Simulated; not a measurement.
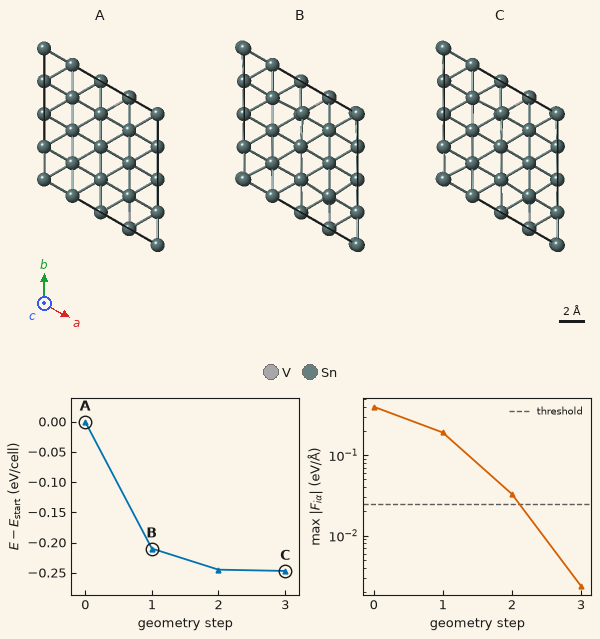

Frames of a relaxation of a defect cell of composition VSn31, marked on the history of the run. A ball-and-stick model of the cell of the calculation, seen along the c axis.

Case: V on a Sn site (b), charge +0, atoms relaxed at the host's cell.

Method: DFT PBE, scalar-relativistic, plane waves, PAW. Settings: plane-wave cutoff 420 eV; k-point mesh 3 × 3 × 3; occupations gaussian; smearing width 0.1 eV; collinear spin; atoms relaxed in a fixed cell; force threshold 0.025 eV/Å; at most 45 steps.

**Describe the path.**

The energy falls by 0.247 eV per cell of the calculation in 3 geometry steps. The largest force component goes from 0.4 to 0.0024 eV/Å. The largest moves, 0.15 Å, are those of Sn atoms. V stays in place. The lattice vectors keep their values. Near-neighbour distances that change, for instance: Sn–V 2.883 → 2.734 Å, Sn–Sn 2.883 → 2.898 Å. Among the angles between lasting bonds that change: Sn–Sn–Sn 109.5° → 113.3°, Sn–Sn–Sn 109.5° → 106.1°, V–Sn–Sn 109.5° → 112.7°. From step 0 to 1: Sn atoms move most (0.20 Å), energy −0.210 eV per cell of the calculation. From step 1 to 3: Sn atoms move most (0.05 Å), energy −37.1 meV per cell of the calculation.

```csv
step,"E − E(0), meV/atom","largest force component, eV/Å"
0,0.00,0.4024
1,-6.56,0.1922
2,-7.65,0.0331
3,-7.72,0.0024
```

Timing: the PBE relaxation behind this (32 atoms in its input) took 11 min on 4 threads of Arm Neoverse V1, with a peak memory of 6.4 GiB. Command: `dft run input.yaml --threads 4 --pin off --max-ram 10240MiB --backend cpu --events-out ev --progress --plain --runs-dir out`. The machine was shared with other jobs. The program was a development build.
